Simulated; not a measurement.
# Run report: Ti, geometry relaxation (part 2 of 2)

Continued. System: Ti (slab, 3 atoms in the cell). Method: DFT PBE, scalar-relativistic, plane waves, PAW, no spin polarisation; cutoff 420 eV, 12×12×1 k-mesh, Gaussian smearing of 0.1 eV. The structure derives from an entry of the Crystallography Open Database. The input holds or restrains some coordinates. Forces given for the steps count only the free coordinates.

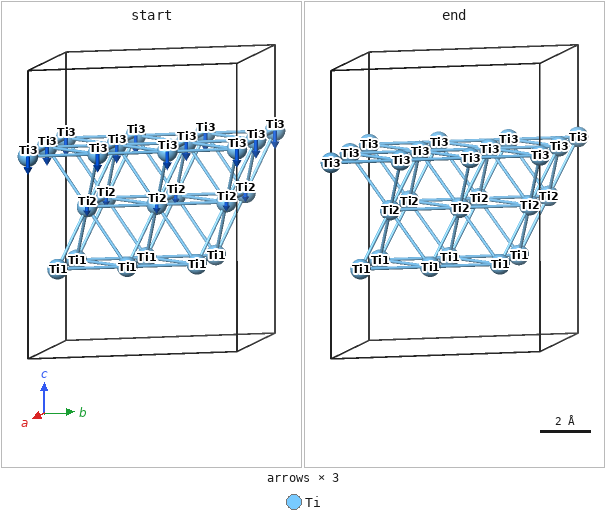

*Before (left) and after (right) the restrained relaxation, at one scale (ball-and-stick view of the 2 × 3 repeat of the cell, with the vacuum cut short, seen slightly off an axis). The blue arrows give the displacements, magnified 3 times.*

The atom that moves furthest is Ti3 (0.25 Å). The cell doesn't change. Distances before and after: Ti1–Ti2 2.908 → 2.805 Å. The energy falls by 20.3 meV per atom in 3 geometry steps. Largest force component: 0.45 eV/Å at the start, 0.00059 eV/Å at the end. (Atoms are counted from 1 in the order of the input.)

```
WARN: The output density's exchange-correlation potential varies sharply where the density is thin. Do not read a vacuum level from v_tot or v_xc, or from such a field of the output density. On a cell that repeats whose density bears no net charge and no dipole along the vacuum's axis use v_es (v_loc + v_h of the components); under efield.dipole_correction with no amplitude use v_es + v_field, which holds any external_charges[].barrier, or the levels of the report's work_function block, which leave it out; under a non-zero efield.amplitude the vacuum is tilted and has no level; on a cell that repeats and bears such a dipole with no correction it is tilted too, and efield.dipole_correction with no amplitude gives each side of its ramp a level where efield: is served; in a cell that repeats whose density bears a net charge (total_charge, or a fill off its count) it is curved and has none; of a slab under crystal.periodic whose density bears no net charge use v_es, which has a level on each side, short of where the two are joined; of another it falls or rises all the way out and has none; of a slab beside external_charges read slab_vacuum_level instead, which it has where they leave it neutral. The grid or the basis barely resolves most such structure, and the values can differ between equally converged runs; as a rule a tighter scf.convergence.dr2_threshold does not remove it. Where the density itself ripples (under the LDA too) a higher basis.ecutwfc lessens it. The files hold the spikes' plane waves up to the density's cutoff. Files: v_tot_of_output_density and the like, and their columns of v_z.tsv (output.write_potential); v_xc_of_output_density and the like, and their columns of v_comp_z.tsv (output.write_potential_components). Measured: with its Gaussian average of σ = 0.25 Å subtracted twice, the exchange-correlation potential is over 0.1 eV at 2570 of the grid points where the equally averaged density (valence and model cores) is under 1e-3 e/Å³, and 0.844 eV at the most among them, at an averaged density of 4.8e-7 e/Å³. The input density's (outcome.potential() and, of a run that writes arrays, v_tot and v_xc) is over 0.1 eV, so measured, at 27 points of its own thin density, 0.550 eV at the most. See output.write_potential in the manual, Limitations
SCF converged after 6 iterations
Free energy (F): -7497.124675 eV
Harris-Foulkes:  -7497.124675 eV  (|F-HF|=5.20e-9)
Internal energy: -7497.091173 eV  (E = F + TS)
E sigma→0 (E₀):  -7497.107924 eV
Entropy (-TS):   -0.033502 eV (-11.167 meV/atom)
Fermi energy:    2.374652 eV
Dipole field:    D = -0.000006 V/Å  (p = -0.000005 e·Å, saw-weighted, corrected)
Work function:   Φ+ = 4.6110 eV   Φ− = 4.6109 eV
Levels:          The Fermi level and band energies are counted from a zero that moves with the ramp; work functions are not
--- Per-component energies (eV) ---
  E_band       = -864.161045
  E_kinetic    = 816.923761
  E_local      = -23743.052233  (includes V_loc(G=0)·N_el)
  E_nonlocal   = 26.675678
  E_hartree    = 11456.586922
  E_xc         = -290.597942
  E_vxc        = -363.366009  (∫ρ·V_xc dr)
  E_paw        = -3143.866710  (= ΣΔE_a)
  E_vpaw       = -514.515785  (= ΣTr[D̂ρ^β])
  E_aug_tail   = 0.000346  (compensation charges beyond the density's cutoff)
  E_efield     = 0.000000  (sawtooth field / dipole correction)
  E_vefield    = -0.000029  (∫n·V_field dr)
  E_ewald      = 7380.239004
  E_smearing   = -0.033502  (= −TS)
  E_closure    = -0.000000  (closes the sum)
  Σ components = -7497.124675   (vs F -7497.124675, Δ=0.00e0)
--- Forces (eV/Å), atoms counted from 1 ---
  atom   1  Ti    -0.00000000    -0.00000000    -0.00007404
  atom   2  Ti     0.00000000     0.00000000    -0.00059123
  atom   3  Ti     0.00000000     0.00000000     0.00059133
  max |Σ_I F_I| component: 7.39e-5 eV/Å
--- Band table (eV; the first three rows and the last of 19) ---
  k-point 0: bands = ["-54.4252", "-54.4127", "-54.0771", "-30.8991", "-30.7126", "-30.3967", "-30.3967", "-30.3901", "-30.3901", "-30.2039", "-30.0610", "-30.0610", "-3.2016", "-1.8299", "-0.5695", "2.3047", "2.3249", "3.0730", "3.0730", "3.2034", "3.2822", "3.2982"]
  k-point 1: bands = ["-54.4190", "-54.4072", "-54.0724", "-30.8872", "-30.7114", "-30.4335", "-30.4298", "-30.4055", "-30.3981", "-30.1991", "-30.0925", "-30.0682", "-3.0057", "-1.6417", "-0.3918", "2.2858", "2.3032", "2.7739", "3.0583", "3.1236", "3.1937", "3.2919"]
  k-point 2: bands = ["-54.4021", "-54.3923", "-54.0595", "-30.8552", "-30.7103", "-30.5370", "-30.5236", "-30.4295", "-30.4200", "-30.1961", "-30.1751", "-30.0879", "-2.4497", "-1.1220", "0.0868", "2.0613", "2.1582", "2.3461", "2.7754", "2.8333", "3.3344", "3.4538"]
  k-point 18: bands = ["-54.3206", "-54.3205", "-53.9974", "-30.8170", "-30.7696", "-30.7695", "-30.7466", "-30.6790", "-30.6790", "-30.3455", "-30.3455", "-30.2351", "0.9852", "0.9854", "1.0730", "1.6642", "1.6642", "2.1980", "2.5120", "2.5120", "2.6046", "2.7615"]
--- Relaxed structure (4 steps of the walk, 4 accepted, 0 SCFs on fresh bases) ---
  F+E_penalty+E_count = -7497.12467507 eV   max|allowed force component| = 5.913e-4 eV/Å
  atoms:
    - { symbol: Ti, position: [0.6666666666666666, 0.3333333333333333, 0.37336979289999994] }
    - { symbol: Ti, position: [0.3333333333333333, 0.6666666666666666, 0.49322202200607684] }
    - { symbol: Ti, position: [-3.7106314459525557e-29, 3.2367055563447017e-18, 0.6130659140147954] }
```

Trajectory as extended XYZ (Å, eV, eV/Å), 4 frames, from step=1 to step=4
```
3
Lattice="2.9076 0.0000 0.0000 -1.4538 2.5181 0.0000 0.0000 0.0000 18.7482" Properties=species:S:1:pos:R:3:forces:R:3 step=1 energy=-7497.06379
Ti    1.4538    0.8394    7.0000    0.0000   0.0000   0.4508
Ti    0.0000    1.6787    9.3741    0.0000   0.0000  -0.0001
Ti    0.0000    0.0000   11.7482    0.0000   0.0000  -0.4507
3
Lattice="2.9076 0.0000 0.0000 -1.4538 2.5181 0.0000 0.0000 0.0000 18.7482" Properties=species:S:1:pos:R:3:forces:R:3 step=2 energy=-7497.11962
Ti    1.4538    0.8394    7.0000    0.0000   0.0000   0.1795
Ti    0.0000    1.6787    9.3007    0.0000   0.0000  -0.1317
Ti    0.0000    0.0000   11.5507    0.0000   0.0000  -0.0488
3
Lattice="2.9076 0.0000 0.0000 -1.4538 2.5181 0.0000 0.0000 0.0000 18.7482" Properties=species:S:1:pos:R:3:forces:R:3 step=3 energy=-7497.12456
Ti    1.4538    0.8394    7.0000    0.0000   0.0000   0.0096
Ti    0.0000    1.6787    9.2511    0.0000   0.0000  -0.0343
Ti    0.0000    0.0000   11.4907    0.0000   0.0000   0.0243
3
Lattice="2.9076 0.0000 0.0000 -1.4538 2.5181 0.0000 0.0000 0.0000 18.7482" Properties=species:S:1:pos:R:3:forces:R:3 step=4 energy=-7497.12468
Ti    1.4538    0.8394    7.0000    0.0000   0.0000  -0.0001
Ti    0.0000    1.6787    9.2470    0.0000   0.0000  -0.0006
Ti    0.0000    0.0000   11.4939    0.0000   0.0000   0.0006
```

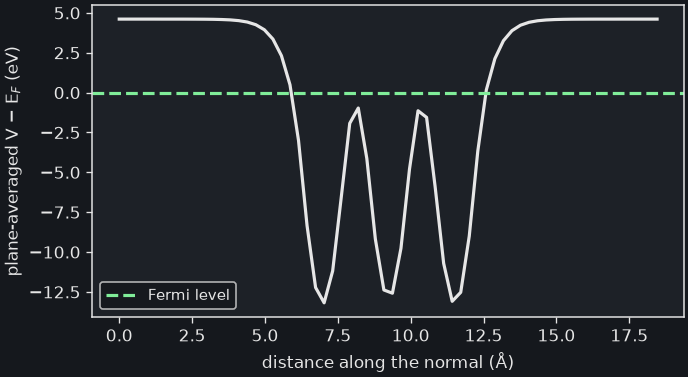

*Plane average of the electrostatic potential energy of an electron across the cell, from the Fermi level.*

The vacuum level lies 4.61 eV above the Fermi level.

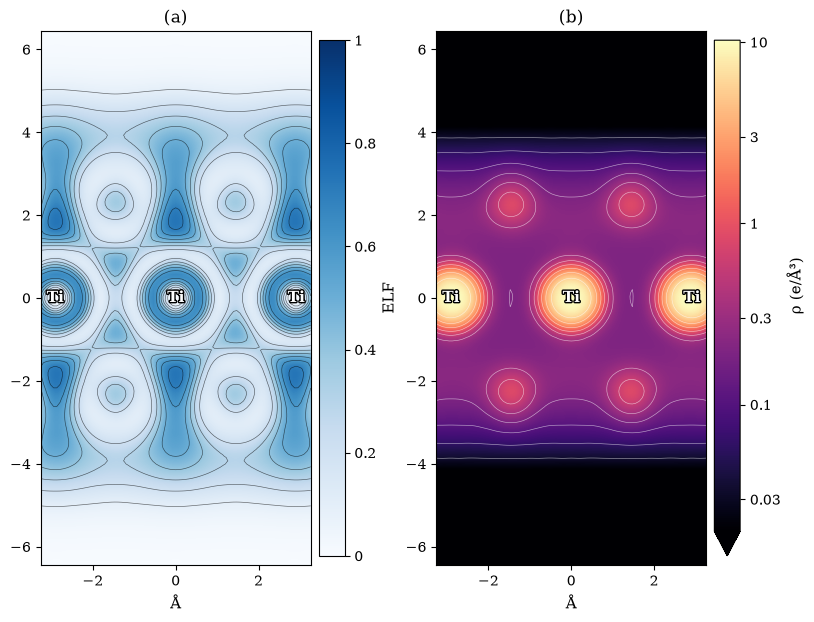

*(a) electron localisation function; (b) valence electron density on the (100) plane of the calculation cell, a cut from vacuum to vacuum.*

The section cuts through Ti sites. Ti–Ti (2.91 Å): ρ at the midpoint is about 0.19 e/Å³; the ELF is about 0.25 at the midpoint (no shared electron pair). The density dies away to nearly zero in the vacuum. The strong features right at Ti lie inside the PAW spheres (semicore, d or f shells) and say nothing about bonding. In a PAW calculation such maps are meaningful between the atoms, not at the nuclei.

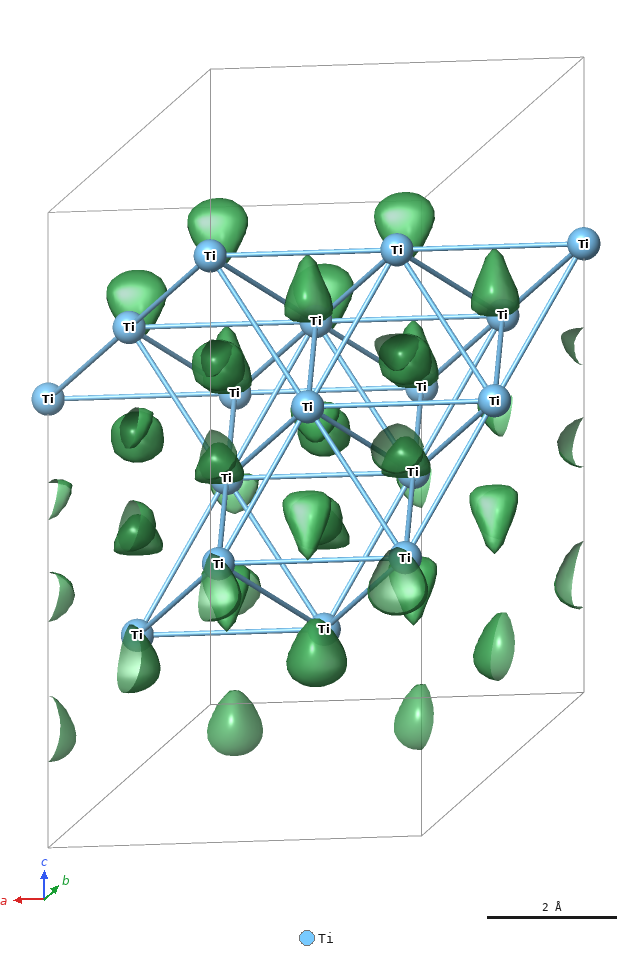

*Isosurface of the electron localisation function at 0.6 (green), seen at an oblique angle. Core shells and regions of very low density are left out. Sticks mark near contacts.*

Along the contacts the grid gives the following. Ti–Ti (2.80 Å): the ELF is about 0.25 at the midpoint (no shared electron pair). Ti–Ti (2.91 Å): the ELF is about 0.25 at the midpoint; no shared electron pair.

This output came from the following input.

Input file
```yaml
crystal:
  lattice:
    - [2.9076478547, 0.0, 0.0]
    - [-1.4538239273, 2.5180969074, 0.0]
    - [0.0, 0.0, 18.7481690638]
  atoms:
    - { symbol: Ti, position: [0.6666666667, 0.3333333333, 0.3733697929] }
    - { symbol: Ti, position: [0.3333333333, 0.6666666667, 0.5] }
    - { symbol: Ti, position: [0.0, 0.0, 0.6266302071] }
basis:
  ecutwfc: 420
kpoints:
  mp_grid: { grid: [12, 12, 1] }
hamiltonian:
  xc: pbe
scf:
  occupations: { method: gaussian, width: 0.1 }
output:
  forces: true
  eigenvalues: true
  write_density: true
  write_potential: true
  elf: true
  volumetric_format: npy
relax:
  adjacent_minimum: "off"
  f_tol: 0.03
  max_steps: 50
  constraints: [{ sites: [0] }]
efield:
  axis: 3
  dipole_correction: true
  ramp_width: 0.04
```

Launched with:
```bash
dft run input.yaml --threads 1 --pin off --max-ram 3072MiB --backend cpu --events-out ev --progress --plain --runs-dir out
```

Key numbers

```csv
quantity,value
outcome,converged under the restraints of the input
electrons treated,36
free energy,−7497.1247 eV
"work function, top face",4.61 eV
"work function, bottom face",4.61 eV
Fermi energy,2.375 eV
gap on the k-point mesh,none (metallic)
final volume,137.27 Å³
work function (upper face),4.61 eV
"largest force (length of the vector) at the end, held atoms and coordinates included",0.001 eV/Å
hardware,"1 thread of Arm Neoverse V2, 24 GiB of memory available, shared host"
wall time,23 s
peak memory,0.35 GiB
```

Notes

Warnings of the run: the exchange-correlation potential is rough where the density is thin.
